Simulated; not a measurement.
Band-structure calculation of HfRh3

The run: band-structure calculation of HfRh3 (Pm-3m, 4 atoms in the cell). Method and program: DFT PBEsol, scalar-relativistic, plane waves, PAW, no spin polarisation.

The structure derives from an entry of the Crystallography Open Database. Figures and captions count atoms from 1; the log counts them from 0 in places.

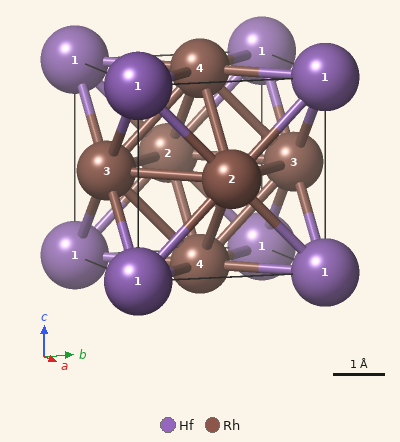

The structure (ball-and-stick view of the cell of the calculation, seen slightly off an axis; atoms are numbered from 1 in the order of the input). An atom can appear more than once, as a periodic image. Near neighbours in the periodic cell (some may lie outside the picture): Hf has 12 Rh at 2.75 Å; Rh has 4 Hf at 2.75 Å and 8 Rh at 2.75 Å.

## Key numbers

| quantity | value |
| --- | --- |
| outcome | converged |
| space group (tolerance 0.01 Å) | Pm-3m (221) |
| electrons treated | 77 |
| free energy | −34617.1986 eV |
| Fermi energy | 22.706 eV |
| gap on the k-point mesh | none (metallic) |
| pressure | 0.00 GPa |
| largest force (length of the vector) | under 0.001 eV/Å |
| hardware | 1 thread of Arm Neoverse V2, 24 GiB of memory available, shared host |
| wall time | 52 s |
| peak memory | 0.59 GiB |

Spin–orbit coupling is left out, which matters for Hf.

## The input
```yaml
crystal:
  lattice:
    - [3.8946501698, 0.0, 0.0]
    - [0.0, 3.8946501698, 0.0]
    - [0.0, 0.0, 3.8946501698]
  atoms:
    - { symbol: Hf, position: [0.0, 0.0, 0.0] }
    - { symbol: Rh, position: [0.0, 0.5, 0.5] }
    - { symbol: Rh, position: [0.5, 0.0, 0.5] }
    - { symbol: Rh, position: [0.5, 0.5, 0.0] }
basis:
  ecutwfc: 420
kpoints:
  mp_grid: { grid: [12, 12, 12] }
  band_path:
    path:
      - [[0.0, 0.0, 0.0], [0.0, 0.5, 0.0], [0.5, 0.5, 0.0], [0.0, 0.0, 0.0], [0.5, 0.5, 0.5], [0.0, 0.5, 0.0]]
      - [[0.5, 0.5, 0.5], [0.5, 0.5, 0.0]]
    npoints: 14
hamiltonian:
  xc: pbesol
scf:
  occupations: { method: gaussian, width: 0.1 }
  n_extra_bands: 10
output:
  forces: true
  stress: true
  eigenvalues: true
  populations: true
  dos: { projected: true, de: 0.02, nscf_kmesh: { grid: [18, 18, 18] } }
  bader: true
  write_density: true
  write_potential: true
  elf: true
  volumetric_format: npy
```

Launched with:
```bash
dft run input.yaml --threads 1 --pin off --max-ram 2560MiB --backend cpu --events-out ev --progress --plain --runs-dir out
```

## The program's output
```
scf.n_extra_bands = 10 over 39 filled bands (N_el = 77.0): the run solves 49 bands
Engine: dft, aarch64-unknown-linux-gnu
Pseudopotentials: kind: paw
Pseudopotential: Hf, paw, valence charge 26, recommended cutoff 420 eV (normal), Hf.paw
Pseudopotential: Rh, paw, valence charge 17, recommended cutoff 420 eV (normal), Rh.paw
Functional definition: PBEsol
  exchange = pbesol_x
  correlation = pbesol_c
Crystal: 4 atoms, lattice volume = 59.075 Å³
Basis set: ecut = 420 eV, 1189 PW (Γ), exchange–correlation on 54×54×54 points (8 copies of the dense FFT grid, shifted against one another)
Bands: 49, of which v1, the nominal top of the filled ones, is band 39 counted from 1 (38 counted from 0)
Symmetry: 48 space group operations
Space group: Pm-3m (ITA 221), of the structure as read, at distance tolerance 3.9e-5 Å
k-points: 84 of 1728
Non-local potential: Hf, projectors of the file, l = 0: 3, l = 1: 2, l = 2: 2, l = 3: 3
Non-local potential: Rh, projectors of the file, l = 0: 3, l = 1: 2, l = 2: 2, l = 3: 1
PAW form: soft (Blöchl's): semilocal exchange-correlation on the pseudo side does not see the compensation charge
PAW frozen core: Hf, regenerated for the run's functional, and the local potential with it (the file was generated under x = pbe(κ = 0.804, μ = 0.2195149727645171), c = pbe(β = 0.06672455060314922))
PAW frozen core: Rh, regenerated for the run's functional, and the local potential with it (the file was generated under x = pbe(κ = 0.804, μ = 0.2195149727645171), c = pbe(β = 0.06672455060314922))
PAW one-centre angular grid: Hf, 590 points (default); XC on 64 Gauss nodes
PAW one-centre angular grid: Rh, 590 points (default); XC on 64 Gauss nodes
Initial density: superposition of atomic densities (neutral atoms: chi_scale 0, normalization atom), corrected by the library's trained network
Initial wavefunctions: pseudopotential atomic-orbital guess
Functional: x = pbesol(κ = 0.804, μ = 0.12345679012345678), c = pbesol(β = 0.046)
SCF iter   1: F=—  HF=-34617.227433 eV  |F-HF|=—  |Δ(HF+E_count)|=         —  Δρ=1.64e-2  dr2=1.84e-1  ethr=1.77e-3  ⟨swp⟩=5.6  Hψ=13299  notcnv=0  defer=51
preconditioner: auto → Kerker (q_TF=auto, 2.851 Å⁻¹)  [metal: Δε(μ)=0.015 eV  Ē_g=13.558 eV  σ=0.100 eV  W_gap=0.09  n_scr=26 (ndim 8)  ℏωp=34.5 eV  f_vac=0.000  D(μ)=3.46/eV (n_scr^D=32)]
SCF iter   2: F=—  HF=-34617.206468 eV  |F-HF|=—  |Δ(HF+E_count)|=   2.10e-2  Δρ=7.71e-3  dr2=4.63e-2  ethr=2.38e-4  ⟨swp⟩=1.1  Hψ=4804  notcnv=0  defer=87
SCF iter   3: F=—  HF=-34617.198944 eV  |F-HF|=—  |Δ(HF+E_count)|=   7.52e-3  Δρ=1.31e-3  dr2=1.53e-3  ethr=6.01e-5  ⟨swp⟩=1.9  Hψ=4218  notcnv=0  defer=87
SCF iter   4: F=—  HF=-34617.198655 eV  |F-HF|=—  |Δ(HF+E_count)|=   2.88e-4  Δρ=3.64e-4  dr2=8.66e-5  ethr=1.98e-6  ⟨swp⟩=2.1  Hψ=5965  notcnv=0  defer=87
SCF iter   5: F=—  HF=-34617.198675 eV  |F-HF|=—  |Δ(HF+E_count)|=   1.96e-5  Δρ=1.84e-4  dr2=3.31e-5  ethr=1.12e-7  ⟨swp⟩=2.9  Hψ=5908  notcnv=0  defer=87
SCF iter   6: F=—  HF=-34617.198643 eV  |F-HF|=—  |Δ(HF+E_count)|=   3.24e-5  Δρ=6.61e-5  dr2=8.64e-7  ethr=4.29e-8  ⟨swp⟩=2.2  Hψ=6695  notcnv=0  defer=87
SCF iter   7: F=-34617.198642 eV  HF=-34617.198642 eV  |F-HF|=2.10e-8  |Δ(HF+E_count)|=   4.43e-7  Δρ=8.61e-6  dr2=1.82e-8  ethr=1.30e-10  ⟨swp⟩=13.5  Hψ=33460  notcnv=0
SCF 1 converged in 7 iterations: F = -34617.198642 eV  dr2 = 1.82e-8
  greatest PAW one-centre occupation: 1.000 electrons in one spin orbital (limit 2), on the Rh atom at site 2 (counted from 0), in its partial waves of l = 0
```

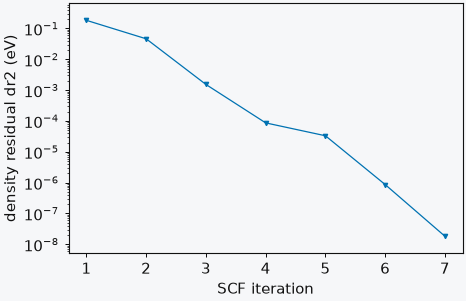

Convergence of the self-consistent field: density residual dr2 against the SCF iteration. The residual falls at every step.

```
NSCF: frozen V_eff on 86 k-points
NSCF: frozen V_eff on 220 k-points
SCF converged after 7 iterations
Free energy (F): -34617.198642 eV
Harris-Foulkes:  -34617.198642 eV  (|F-HF|=2.10e-8)
Internal energy: -34617.181060 eV  (E = F + TS)
E sigma→0 (E₀):  -34617.189851 eV
Entropy (-TS):   -0.017582 eV (-4.396 meV/atom)
Fermi energy:    22.706076 eV
--- Per-component energies (eV) ---
  E_band       = -93.003617
  E_kinetic    = 2150.768240
  E_local      = -9312.266740  (includes V_loc(G=0)·N_el)
  E_nonlocal   = -167.676383
  E_hartree    = 3869.874664
  E_xc         = -962.788970
  E_vxc        = -1104.089185  (∫ρ·V_xc dr)
  E_paw        = -17380.727765  (= ΣΔE_a)
  E_vpaw       = 600.503568  (= ΣTr[D̂ρ^β])
  E_aug_tail   = 0.002591  (compensation charges beyond the density's cutoff)
  E_ewald      = -12816.446387
  E_core_change = 2.079691  (= ΣΔE_core)
  E_smearing   = -0.017582  (= −TS)
  E_closure    = 0.000000  (closes the sum)
  Σ components = -34617.198642   (vs F -34617.198642, Δ=0.00e0)
--- Forces (eV/Å), atoms counted from 1 ---
  atom   1  Hf     0.00000000     0.00000000     0.00000000
  atom   2  Rh     0.00000000    -0.00000000     0.00000000
  atom   3  Rh     0.00000000    -0.00000000     0.00000000
  atom   4  Rh     0.00000000    -0.00000000    -0.00000000
  max |Σ_I F_I| component: 1.57e-28 eV/Å
--- Stress (GPa, compression-positive) ---
        0.003480       0.000000       0.000000
        0.000000       0.003480       0.000000
        0.000000       0.000000       0.003480
  P = ⅓ Tr σ = 0.0035 GPa (0.035 kbar)
--- Band table (eV; the first three rows and the last of 84) ---
  k-point 0: bands = ["-55.4541", "-55.3695", "-55.3695", "-38.5694", "-23.5399", "-23.5399", "-23.5399", "-23.3142", "-23.3142", "-23.3142", "-23.1343", "-23.1343", "-23.1343", "-7.2768", "-7.2768", "-7.2768", "11.4878", "11.4878", "11.4878", "11.4929", "11.4929", "11.4929", "11.4975", "15.0854", "17.1526", "17.1526", "17.2989", "17.6988", "17.6988", "17.6988", "20.6285", "20.6285", "20.6285", "22.5041", "22.5041", "23.4086", "23.8969", "23.8969", "23.8969", "26.4656", "26.4656", "26.4656", "27.0438", "27.0438", "28.8987", "28.8987", "28.8987", "34.8420", "34.8420"]
  k-point 1: bands = ["-55.4528", "-55.3707", "-55.3694", "-38.5694", "-23.5360", "-23.5360", "-23.5335", "-23.3154", "-23.3154", "-23.3146", "-23.1411", "-23.1372", "-23.1372", "-7.2830", "-7.2780", "-7.2780", "11.4870", "11.4875", "11.4875", "11.4917", "11.4929", "11.4929", "11.4970", "15.1845", "17.2134", "17.2245", "17.3558", "17.7374", "17.7613", "17.7613", "20.5700", "20.6682", "20.6682", "22.4366", "22.5147", "23.3387", "23.6201", "23.6201", "23.8971", "25.8798", "26.4580", "26.4580", "26.9634", "27.2481", "28.8781", "29.0459", "29.0459", "34.5362", "35.0233"]
  k-point 2: bands = ["-55.4490", "-55.3744", "-55.3694", "-38.5695", "-23.5246", "-23.5246", "-23.5146", "-23.3190", "-23.3190", "-23.3157", "-23.1610", "-23.1450", "-23.1450", "-7.2999", "-7.2812", "-7.2812", "11.4848", "11.4868", "11.4868", "11.4883", "11.4928", "11.4928", "11.4956", "15.4747", "17.3768", "17.4334", "17.5267", "17.8510", "17.9471", "17.9471", "20.4024", "20.7799", "20.7799", "22.2436", "22.5403", "22.9820", "22.9820", "23.1338", "23.8977", "24.8451", "26.2490", "26.2490", "26.7471", "27.2524", "28.8246", "29.5604", "29.5604", "33.9801", "35.3595"]
  k-point 83: bands = ["-55.3972", "-55.3972", "-55.3972", "-38.5672", "-23.6303", "-23.5302", "-23.5302", "-23.5302", "-23.1778", "-23.1778", "-23.1778", "-23.1277", "-23.1277", "-7.3125", "-7.3125", "-7.3125", "11.4871", "11.4871", "11.4871", "11.4924", "11.4924", "11.4924", "11.4931", "17.2678", "17.4061", "17.4061", "17.4061", "19.9849", "19.9849", "19.9849", "20.6777", "20.6777", "20.6777", "21.0738", "21.0738", "23.4836", "23.4836", "23.4836", "23.5866", "24.1881", "24.1881", "24.1881", "26.3790", "26.3790", "26.3790", "28.1041", "28.1041", "32.2486", "34.1479"]
--- Löwdin populations: 4 sites ---
  site symbol       q [e]
     0     Hf     25.8440
     1     Rh     16.9342
     2     Rh     16.9342
     3     Rh     16.9342
  spilling = 0.004588 (of n_electrons = 77.000000)
--- Bader charges: 4 sites ---
  site symbol  charge [e]  shift [e]
     0     Hf      1.6483     0.0009
     1     Rh     -0.5494     0.0003
     2     Rh     -0.5494     0.0003
     3     Rh     -0.5494     0.0003
  estimated error of the sums over rays = 4.1e-4 e
```

## File bader_charges.tsv
```
# site	symbol	x_ang	y_ang	z_ang	partial_charge_e	electrons	volume_ang3	relative_density_drop	shared_charge_e	partial_wave_shift_e
# quadrature_error_electrons = 4.1e-4
0	Hf	0.0000	0.0000	0.0000	1.64827	70.35173	11.80	-	1.64827	0.00095
1	Rh	0.0000	1.9473	1.9473	-0.54942	45.54942	15.76	-	-0.54942	0.00032
2	Rh	1.9473	0.0000	1.9473	-0.54943	45.54943	15.76	-	-0.54943	0.00032
3	Rh	1.9473	1.9473	0.0000	-0.54943	45.54943	15.76	-	-0.54943	0.00032
```

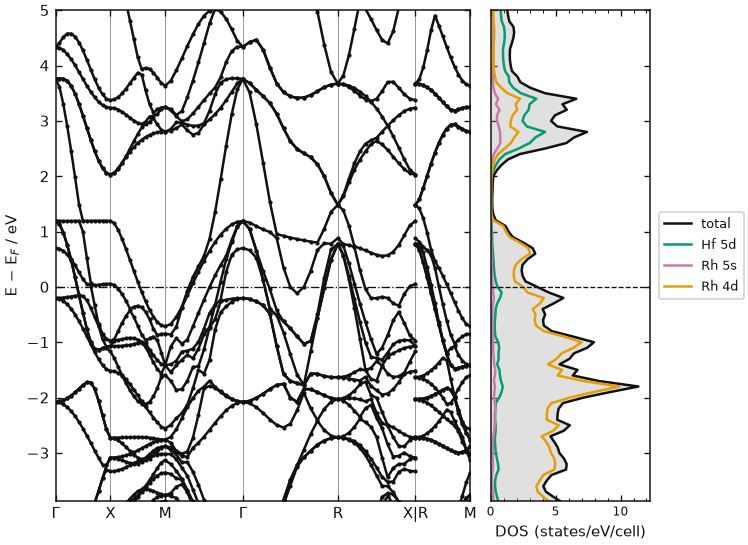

Band structure along Γ–X–M–Γ–R–X|R–M and density of states (projected on Löwdin-orthogonalised atomic shells), with energies from the Fermi level. Bands cross the Fermi level: a metal at this level of theory.

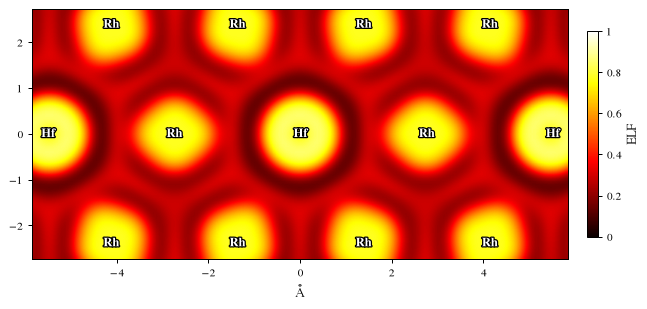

ELF on the (111) plane of the conventional cell. Hf–Rh (2.75 Å): the ELF is about 0.25 at the midpoint; no localised pair between them. Rh–Rh (2.75 Å): the ELF is about 0.30 at the midpoint (no localised pair between them). The strong features right at Hf and Rh lie inside the PAW spheres (semicore, d or f shells) and say nothing about bonding. The fields are those of the smooth PAW valence density.

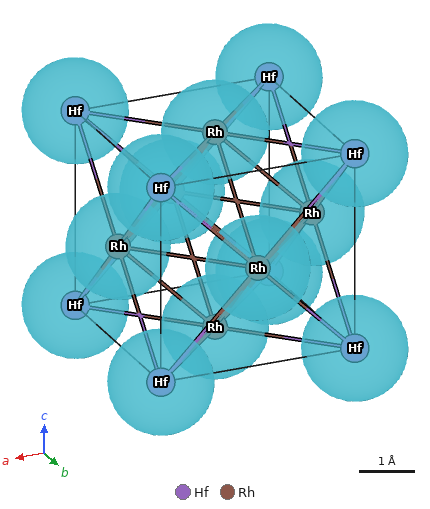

Isosurface of the valence electron density at 0.8 e/Å³ (cyan), seen at an oblique angle. Sticks mark near contacts. The outline is the cell set on symmetry axes. At this value the density breaks into separate islands; it holds about 80 % of the electrons treated as valence (semicore included). It is pinched off along the Hf–Rh (2.75 Å) and Rh–Rh (2.75 Å) contacts. On the grid the lowest density along these lines, outside the cores, is 0.32 e/Å³ (Hf–Rh, 2.75 Å) and 0.34 e/Å³ (Rh–Rh, 2.75 Å).
